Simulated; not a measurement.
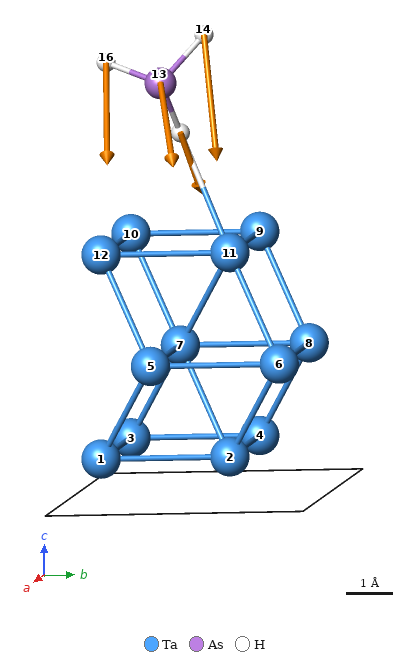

This is a constrained relaxation of a slab of composition Ta12AsH3 (cut from the Im-3m phase). The starting structure is drawn; orange arrows show the displacements, at their true length.

Style: ball-and-stick. Shown: the cell of the calculation, outlined in the plane, without the vacuum (origin shifted), slightly off an axis.

Case: 1 AsH3 a cell, inverted, over a bridge Ta-Ta site. The slab is the (1 1 0) face of Ta with AsH3 on it. 4 atoms are held fixed.

Method: DFT PBE+D3(BJ), scalar-relativistic, plane waves, PAW. Settings: plane-wave cutoff 420 eV; k-point mesh 4 × 4 × 1; occupations gaussian; smearing width 0.1 eV; no spin polarisation; dipole correction; atoms relaxed in a fixed cell; force threshold 0.04 eV/Å; at most 100 steps.

Question: What happened in the run?

Answer: After 25 accepted moves (26 points after the start) the energy has fallen by 3.255 eV per cell of the calculation. Largest force component left free by the constraints: 0.42 eV/Å at the start, 0.015 eV/Å at the end. The line search rejected the trial step at point 24 of the run, counted from 0. An H atom moves most: 2.88 Å at 24° to the normal (−c side). Largest moves by element: H 2.88 Å, As 2.35 Å, Ta 0.07 Å. The lattice vectors keep their values. Among the contacts that change: H–Ta 4.835 → 2.000 Å, H–Ta 4.337 → 2.003 Å, As–Ta 4.947 → 2.649 Å, As–H 1.564 → 3.227 Å. New near contacts form, among them: H–Ta (2.96 → 2.04 Å), H–Ta (3.38 → 1.96 Å), H–Ta (4.34 → 2.00 Å), H–Ta (4.83 → 2.00 Å). Near contacts open, among them: As–H (1.56 → 3.23 Å). Among the angles between lasting bonds that change: Ta–Ta–Ta 180.0° → 176.2°, H–As–H 92.1° → 95.0°, Ta–Ta–Ta 109.8° → 107.3°. Cost: 13 min on 4 threads of Arm Neoverse V2, on a shared host, peak memory 2.2 GiB.

Limits of the set-up: the periodic images lie only 5.7 Å apart, so the values are limited by the cell's size.
